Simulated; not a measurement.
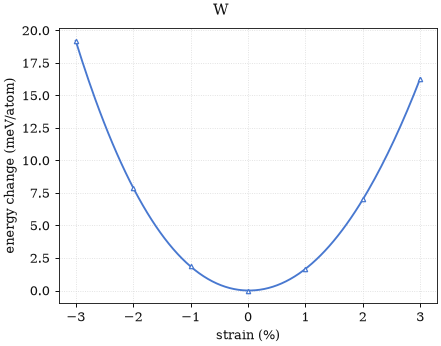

Plotted: energy change against strain for W, space group Im-3m (No. 229).

Starting cell:
```xyz
2
Lattice="3.1684 0.0000 0.0000 0.0000 3.1684 0.0000 0.0000 0.0000 3.1684" Properties=species:S:1:pos:R:3 pbc="T T T"
W     0.0000    0.0000    0.0000
W     1.5842    1.5842    1.5842
```

How it was computed, with an electronic-structure code: energy, stress and cell of a relaxed crystal along a series of strains, atoms and what the cell freedom names relaxed within the symmetry; stress is positive in compression; plane waves with PAW datasets, Γ-centred k mesh; energies extrapolated to zero smearing. Level: r2SCAN, no spin polarisation.

```csv
setting,value
wave cutoff,500 eV
k mesh,16×16×16
occupations,Gaussian
smearing width,0.1 eV
strain kind,uniaxial along a
cell freedom,"lengths b and c free, angles held"
```

From this curve and the settings, what does the calculation give for the stress xx, volume change and c/a at the same points?

The stress xx falls from 14.03 GPa at strain −3 % to −11.60 GPa at 3 %, and changes sign near 0 %. The volume change rises from −1.31 % at strain −3 % to 1.37 % at 3 %. The c/a falls from 1.0399 at strain −3 % to 0.9632 at 3 %.

| strain (%) | stress xx (GPa) | volume change (%) | c/a |
| --- | --- | --- | --- |
| −3 | 14.03 | −1.31 | 1.0399 |
| −2 | 8.71 | −0.82 | 1.0266 |
| −1 | 4.04 | −0.36 | 1.0134 |
| 0 | 0.17 | 0.00 | 1.0000 |
| 1 | −3.72 | 0.46 | 0.9874 |
| 2 | −7.66 | 0.90 | 0.9751 |
| 3 | −11.60 | 1.37 | 0.9632 |

Limits of the calculation: given cell holds a small stress on this mesh.

Wall time of the runs with 2 atoms in the input: r2SCAN single point, 8.4 s; r2SCAN cell relaxation (6 runs), 86 to 88 s each. They ran on one thread of Arm Neoverse V2. Launch command: `dft run input.yaml --threads 1 --pin off --max-ram 2560MiB --backend cpu --events-out ev --progress --plain --runs-dir out`. The times give a sense of scale, and aren't a controlled comparison. The hosts were shared, and the program was a development build.
